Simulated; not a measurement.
Consider MnSi47 (cell with a defect).

The calculation's input:

```
crystal:
  lattice:
    - [7.7025612697, 1.0e-10, -6.3650227274]
    - [-3.8512806348, -6.6706137338, -6.3650227274]
    - [-3.8512806349, 6.6706137337, -6.3650227274]
  atoms:
    - { symbol: Mn, position: [0.1456896866, 0.4790230199, 0.3123563532], spin: 4.0 }
    - { symbol: Si, position: [0.3123563532, 0.6456896866, 0.9790230199] }
    - { symbol: Si, position: [0.9790230199, 0.3123563532, 0.6456896866] }
    - { symbol: Si, position: [0.8123563532, 0.6456896866, 0.4790230199] }
    - { symbol: Si, position: [0.4790230199, 0.3123563532, 0.1456896866] }
    - { symbol: Si, position: [0.6456896866, 0.4790230199, 0.8123563532] }
    - { symbol: Si, position: [0.3123563532, 0.1456896866, 0.4790230199] }
    - { symbol: Si, position: [0.9790230199, 0.8123563532, 0.1456896866] }
    - { symbol: Si, position: [0.1456896866, 0.9790230199, 0.8123563532] }
    - { symbol: Si, position: [0.6456896866, 0.9790230199, 0.3123563532] }
    - { symbol: Si, position: [0.8123563532, 0.1456896866, 0.9790230199] }
    - { symbol: Si, position: [0.4790230199, 0.8123563532, 0.6456896866] }
    - { symbol: Si, position: [0.1456896866, 0.3123563532, 0.9790230199] }
    - { symbol: Si, position: [0.3123563532, 0.4790230199, 0.6456896866] }
    - { symbol: Si, position: [0.9790230199, 0.1456896866, 0.3123563532] }
    - { symbol: Si, position: [0.8123563532, 0.4790230199, 0.1456896866] }
    - { symbol: Si, position: [0.4790230199, 0.1456896866, 0.8123563532] }
    - { symbol: Si, position: [0.6456896866, 0.3123563532, 0.4790230199] }
    - { symbol: Si, position: [0.3123563532, 0.9790230199, 0.1456896866] }
    - { symbol: Si, position: [0.9790230199, 0.6456896866, 0.8123563532] }
    - { symbol: Si, position: [0.1456896866, 0.8123563532, 0.4790230199] }
    - { symbol: Si, position: [0.6456896866, 0.8123563532, 0.9790230199] }
    - { symbol: Si, position: [0.8123563532, 0.9790230199, 0.6456896866] }
    - { symbol: Si, position: [0.4790230199, 0.6456896866, 0.3123563532] }
    - { symbol: Si, position: [0.0209769801, 0.3543103134, 0.1876436468] }
    - { symbol: Si, position: [0.1876436468, 0.5209769801, 0.8543103134] }
    - { symbol: Si, position: [0.8543103134, 0.1876436468, 0.5209769801] }
    - { symbol: Si, position: [0.6876436468, 0.5209769801, 0.3543103134] }
    - { symbol: Si, position: [0.3543103134, 0.1876436468, 0.0209769801] }
    - { symbol: Si, position: [0.5209769801, 0.3543103134, 0.6876436468] }
    - { symbol: Si, position: [0.1876436468, 0.0209769801, 0.3543103134] }
    - { symbol: Si, position: [0.8543103134, 0.6876436468, 0.0209769801] }
    - { symbol: Si, position: [0.0209769801, 0.8543103134, 0.6876436468] }
    - { symbol: Si, position: [0.5209769801, 0.8543103134, 0.1876436468] }
    - { symbol: Si, position: [0.6876436468, 0.0209769801, 0.8543103134] }
    - { symbol: Si, position: [0.3543103134, 0.6876436468, 0.5209769801] }
    - { symbol: Si, position: [0.0209769801, 0.1876436468, 0.8543103134] }
    - { symbol: Si, position: [0.1876436468, 0.3543103134, 0.5209769801] }
    - { symbol: Si, position: [0.8543103134, 0.0209769801, 0.1876436468] }
    - { symbol: Si, position: [0.6876436468, 0.3543103134, 0.0209769801] }
    - { symbol: Si, position: [0.3543103134, 0.0209769801, 0.6876436468] }
    - { symbol: Si, position: [0.5209769801, 0.1876436468, 0.3543103134] }
    - { symbol: Si, position: [0.1876436468, 0.8543103134, 0.0209769801] }
    - { symbol: Si, position: [0.8543103134, 0.5209769801, 0.6876436468] }
    - { symbol: Si, position: [0.0209769801, 0.6876436468, 0.3543103134] }
    - { symbol: Si, position: [0.5209769801, 0.6876436468, 0.8543103134] }
    - { symbol: Si, position: [0.6876436468, 0.8543103134, 0.5209769801] }
    - { symbol: Si, position: [0.3543103134, 0.5209769801, 0.1876436468] }
  host:
    lattice:
      - [3.8512806348, 0.0, 0.0]
      - [-1.9256403174, 3.3353068669, 0.0]
      - [0.0, 0.0, 6.3650227274]
    atoms:
      - { symbol: Si, position: [0.3333333333, 0.6666666667, 0.0629309403] }
      - { symbol: Si, position: [0.6666666667, 0.3333333333, 0.5629309403] }
      - { symbol: Si, position: [0.3333333333, 0.6666666667, 0.4370690597] }
      - { symbol: Si, position: [0.6666666667, 0.3333333333, 0.9370690597] }
basis:
  ecutwfc: 420
  xc_grid: 2
kpoints:
  mp_grid: { grid: [2, 2, 2], shift: [0.5, 0.5, 0.5] }
hamiltonian:
  xc: pbe
scf:
  occupations: { method: gaussian, width: 0.02 }
output:
  forces: true
  stress: false
  eigenvalues: true
  populations: true
  charged_corrections:
    defect_position: [0.14568969, 0.47902302, 0.31235635]
    epsilon: [[12.6179, 0.0, 0.0], [0.0, 12.6179, 0.0], [0.0, 0.0, 13.7065]]
  write_density: true
  write_potential: true
  elf: true
  volumetric_format: npy
magnetization:
  spin_polarized: true
relax:
  adjacent_minimum: "off"
  f_tol: 0.025
  max_steps: 45
```

Launched as:

```sh
dft run input.yaml --threads 4 --pin off --max-ram 6144MiB --backend cpu --events-out ev --progress --plain --runs-dir out
```

The fields are those of the relaxed geometry.

Spin-polarised.

All numbers below come from DFT PBE, scalar-relativistic, plane waves, PAW.

Predict the valence pseudo-density, electron localisation function and spin density between the atoms.

Answer. Si–Si (2.38 Å): ρ at the midpoint is about 0.55 e/Å³; the ELF peaks at about 0.95 between the atoms, as expected for localised, covalent bonding.
The largest spin moments sit on Mn: +2.9 μB in one cell of 48 atoms, with smaller moments on Si (up to −0.06 μB): a single local moment. The cell of the calculation (48 atoms) carries 3.0 μB of net spin moment.

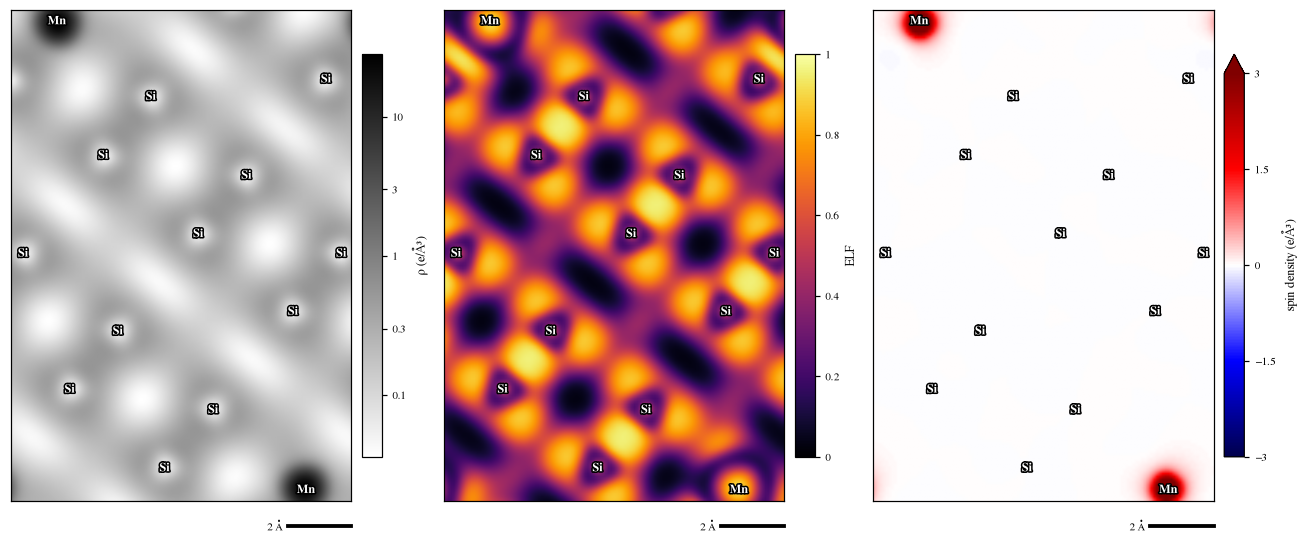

Computed valence pseudo-density, electron localisation function and spin density on the (011̄) plane of the calculation cell, in this order. 

Core electrons are frozen (PAW), and the valence fields are smoothed inside the atomic spheres.

A run of the PBE relaxation behind this (48 atoms in its input) took 3.3 min on 4 threads of Arm Neoverse V2, with a peak memory of 2.9 GiB. The machine was shared, and the program was a development build.
